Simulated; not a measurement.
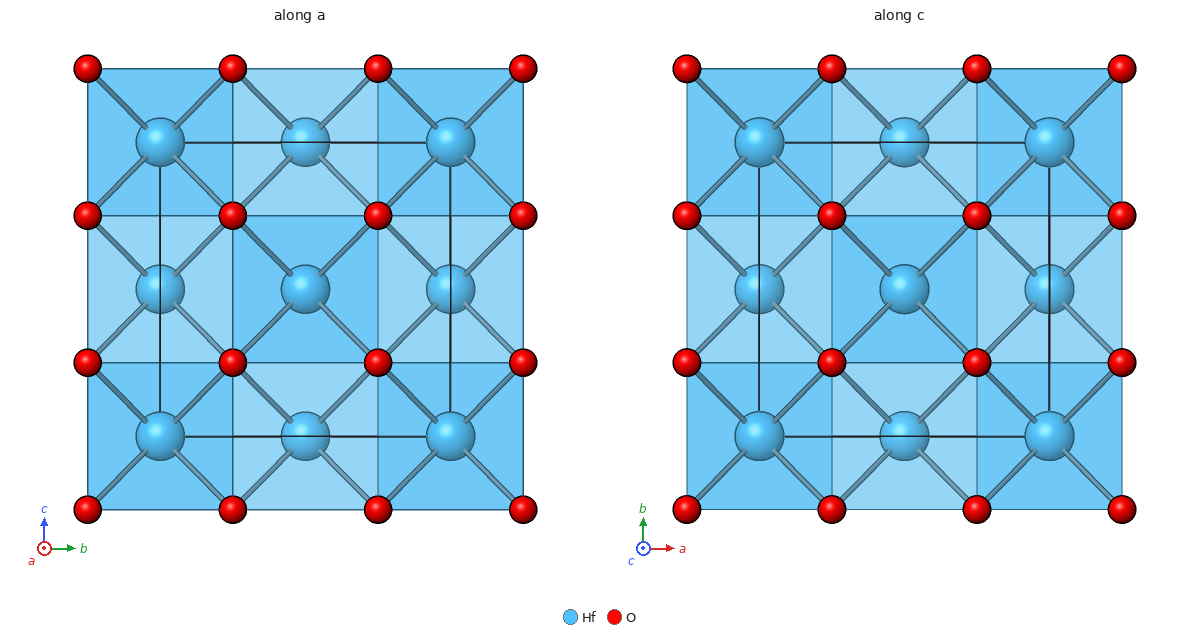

Crystal structure, polyhedral style, seen along the a axis and along the c axis. The edges of the conventional unit cell are marked. Some atoms of the next cells are drawn as well.

HfO₂, space group Fmmm (No. 69), a = 5.05 Å, b = 5.12 Å, c = 5.18 Å, α = 90.00°, β = 90.00°, γ = 90.00°.

Computational set-up: DFT r2SCAN, scalar-relativistic, plane waves, PAW, E_cut = 500 eV, k-points about 0.27 Å⁻¹ apart, Gaussian smearing of 0.05 eV, no spin polarisation.

Question: Predict the gap.

Answer: An insulator at this level, with a gap of 4.05 eV on the k-mesh (the true edges may lie between mesh points, so the gap can be somewhat smaller).

Question: What pressure does the calculation give for this cell?

Answer: The computed pressure is -8.4 GPa (stretched: it would shrink). The stress isn't hydrostatic: its largest component is 14.3 GPa in size.

Its origin is a structure as deposited in the Crystallography Open Database. The cell was then strained or its atoms displaced on purpose. It went into a calculation with the program.

At this level of theory the run's own cell isn't at rest (stretched, at -8 GPa), so its distances can differ from those at equilibrium, the more so the softer the solid.

Time and hardware: the r2SCAN single point behind this (3 atoms in its input) took 4.7 s of wall time on one thread of Intel Xeon 6975P-C (Granite Rapids), with a peak memory of 0.5 GiB. Command: `dft run input.yaml --threads 1 --pin off --max-ram 2560MiB --backend cpu --events-out ev --progress --plain --runs-dir out`. The host was shared, and the program was a development build.
